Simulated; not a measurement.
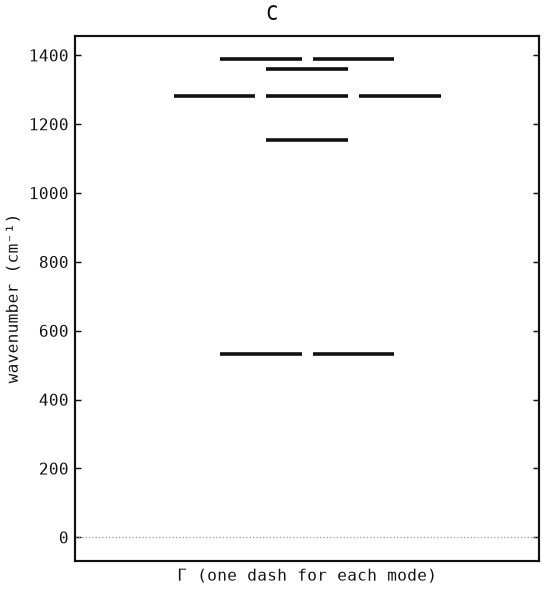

The figure shows the zone-centre optical phonon frequencies (the three acoustic modes are left out) for C, space group P6_3/mmc (No. 194).

The given structure:
```
CELL_PARAMETERS angstrom
2.45244 0.00000 0.00000
-1.22622 2.12387 0.00000
0.00000 0.00000 4.08432
ATOMIC_POSITIONS crystal
C 0.33333 0.66667 0.06301
C 0.66667 0.33333 0.56301
C 0.33333 0.66667 0.43699
C 0.66667 0.33333 0.93699
```

How it was computed, with an electronic-structure code: harmonic phonon frequencies at the zone centre with atoms at rest in the given cell, without the long-range term of polar modes, the three translations left out, imaginary frequencies are negative; plane waves with PAW datasets, Γ-centred k mesh. Level: PBE, no spin polarisation.

- wave cutoff: 420 eV
- k mesh: 12×12×6
- occupations: fixed
- pressure: 35 GPa
- phonon method: linear response

This calculation gives: highest mode 1387.6 cm⁻¹ and lowest optical mode 533.0 cm⁻¹.

Now the cell is expanded by 5.7 % in volume, to 5.62 Å³/atom, with shape and atoms relaxed (pressure 7 GPa against 35). Predict the effect.

The highest mode falls from 1387.6 to 1314.6 cm⁻¹ (−5.3 %) and the lowest optical mode falls from 533.0 to 528.5 cm⁻¹ (−0.8 %). The shift of the highest mode amounts to a Grüneisen parameter of 0.98.

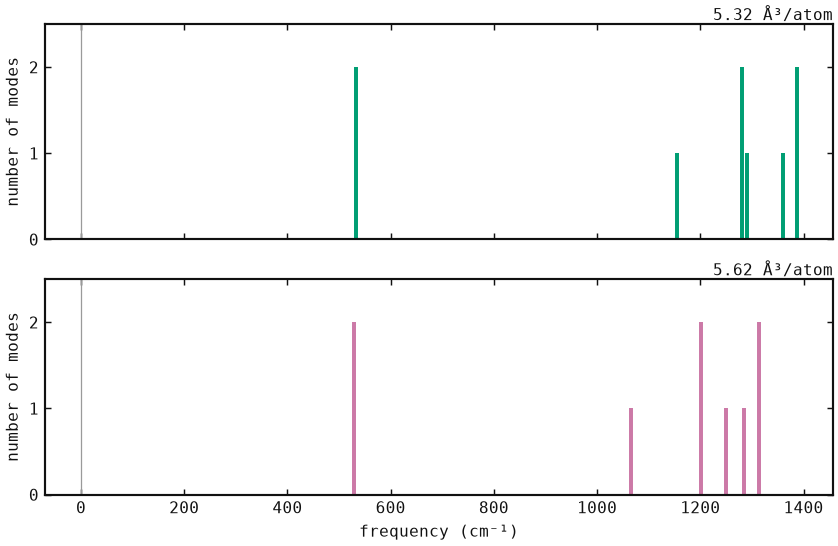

The two results together.

For both, limits of the calculation: response not fully shown to be converged on the k mesh.

Time and hardware: of two timed runs behind this (PBE phonon), the shorter needed 21 s of wall time and the longer 22 s, on one thread of AMD EPYC 9R45 (Zen 5). Launch command: `dft run input.yaml --threads 1 --pin off --max-ram 3072MiB --backend cpu --events-out ev --progress --plain --runs-dir out`. The hosts were shared, so the times are rough. The program was a development build.
